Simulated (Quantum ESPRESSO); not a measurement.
**A series of single points on TiAl**

System: TiAl (2 atoms in the cell).
Method: Kohn-Sham DFT of a periodic cell, r2SCAN, SG15 PBE 1.2, no spin polarisation (Quantum ESPRESSO 7.5).

The 7 runs differ only in the geometry, by an even scaling of the cell at fixed fractional positions. The structure derives from an entry of the Crystallography Open Database.

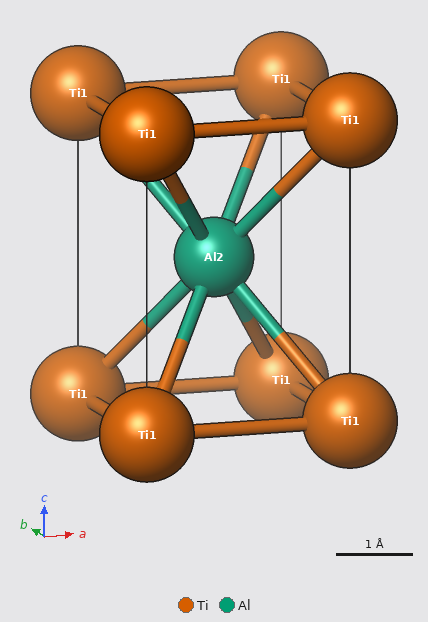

Figure 1. The structure of run 4 (ball-and-stick view of the cell of the calculation, seen slightly off an axis; atoms are numbered from 1 in the order of the input). An atom can appear more than once, as a periodic image.

**Input of run 4**
```
&CONTROL
  calculation = 'scf'
  prefix = 'pwscf'
  outdir = './tmp'
  pseudo_dir = './pseudo'
  tprnfor = .true.
  tstress = .true.
  disk_io = 'nowf'
/
&SYSTEM
  ibrav = 0
  nat = 2
  ntyp = 2
  ecutwfc = 75
  nbnd = 18
  input_dft = 'r2scan'
  occupations = 'smearing'
  smearing = 'fd'
  degauss = 0.00367493
  nosym = .true.
  nr1 = 32
  nr2 = 32
  nr3 = 48
/
&ELECTRONS
  conv_thr = 1d-08
  electron_maxstep = 120
  mixing_beta = 0.5
/
ATOMIC_SPECIES
Ti    47.8670 Ti_ONCV_PBE-1.2.upf
Al    26.9815 Al_ONCV_PBE-1.2.upf
CELL_PARAMETERS angstrom
   2.8373000000    0.0000000000    0.0000000000
   0.0000000000    2.8373000000    0.0000000000
   0.0000000000    0.0000000000    4.0591000000
ATOMIC_POSITIONS crystal
Ti     0.0000000000    0.0000000000    0.0000000000
Al     0.5000000000    0.5000000000    0.5000000000
K_POINTS automatic
7 7 5 0 0 0
```

Command:
```bash
OMP_NUM_THREADS=1 mpirun -n 2 pw.x -nk 2 -in pw.in > pw.out
```

Run 2 differs from it as follows:
```diff
-   2.8373000000    0.0000000000    0.0000000000
-   0.0000000000    2.8373000000    0.0000000000
-   0.0000000000    0.0000000000    4.0591000000
+   2.7989534074    0.0000000000    0.0000000000
+   0.0000000000    2.7989534074    0.0000000000
+   0.0000000000    0.0000000000    4.0042405724
```

**Results, with one run withheld**

```tsv
run	volume per atom (Å³)	free energy per atom, from the lowest run given (meV)	pressure (GPa)
1	15.358	15.70	6.70
2	15.685	?	?
3	16.012	0.00	1.06
4	16.338	0.24	−1.37
5	16.665	5.20	−3.57
6	16.992	14.43	−5.56
7	17.319	27.53	−7.36
```

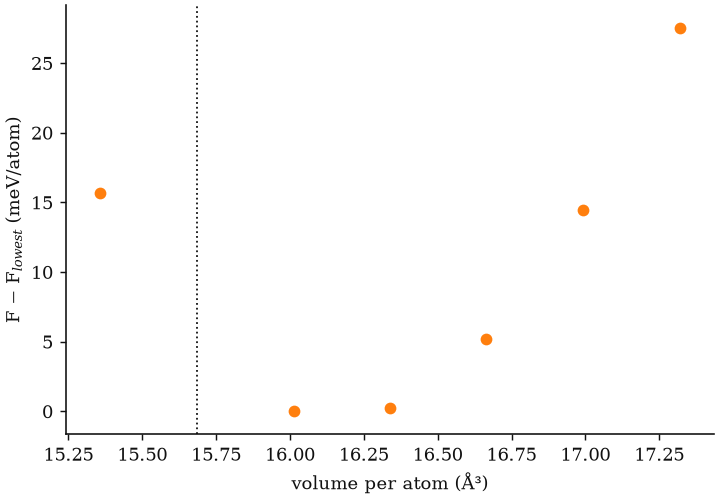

Figure 2. Free energy per atom of the runs given; the dotted line marks run 2.

Fit the runs given and predict run 2.

A cubic polynomial in V^(−2/3) (the Birch–Murnaghan form), fitted to the 6 runs given, misses them by under 0.01 meV per atom. With x = V^(−2/3) − 0.15476 Å⁻², it reads F = 1.1219 − 1907.1 x + 5.598e+05 x² − 98572 x³ (meV per atom). At run 2 it gives 4.96 meV per atom, and the run itself gives 4.98. The slope of the fit gives a pressure −dF/dV of 3.80 GPa there, and the run prints 3.74 GPa. The two needn't agree exactly: the fit is approximate, and the printed stress carries an error of its own. The fit has its minimum at 16.158 Å³ per atom, where V d²F/dV² gives 121 GPa. Cell shape and fractional positions are held, so this is the stiffness under even scaling; the relaxed bulk modulus wasn't computed.

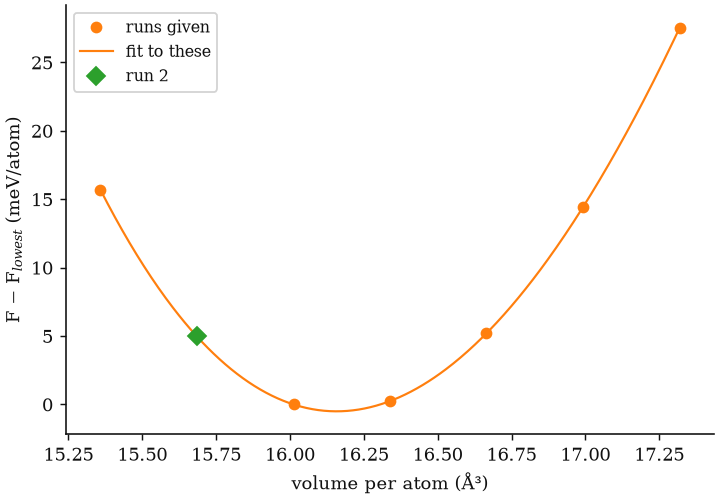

Figure 3. The fit and the withheld run.

**Some lines of the output (run 2)**
```
[...]
     total energy              =    -253.88266668 Ry
     total energy              =    -253.93589424 Ry
     total energy              =    -253.93140027 Ry
     total energy              =    -253.95320056 Ry
     total energy              =    -253.95408701 Ry
     total energy              =    -253.95410879 Ry
     total energy              =    -253.95411373 Ry
     total energy              =    -253.95411418 Ry
     total energy              =    -253.95411422 Ry
     the Fermi energy is    13.1642 ev
!    total energy              =    -253.95411422 Ry
     The total energy is F=E-TS. E is the sum of the following terms:
     Computing stress (Cartesian axis) and pressure
          total   stress  (Ry/bohr**3)                   (kbar)     P=       37.42
```

Notes: Further notes kept with the run: potentials made for another functional. Notes on the run: SCF correction compared to forces is large. Points of doubt noted for this run: coarse mesh; potentials made for another functional.

Cost: 7 timed runs behind this (r2SCAN single point; inputs of 2 atoms) took 79 to 86 s of wall time each (median 83 s), on 2 MPI ranks of Arm Neoverse V2. The hosts were shared, so the times are rough.
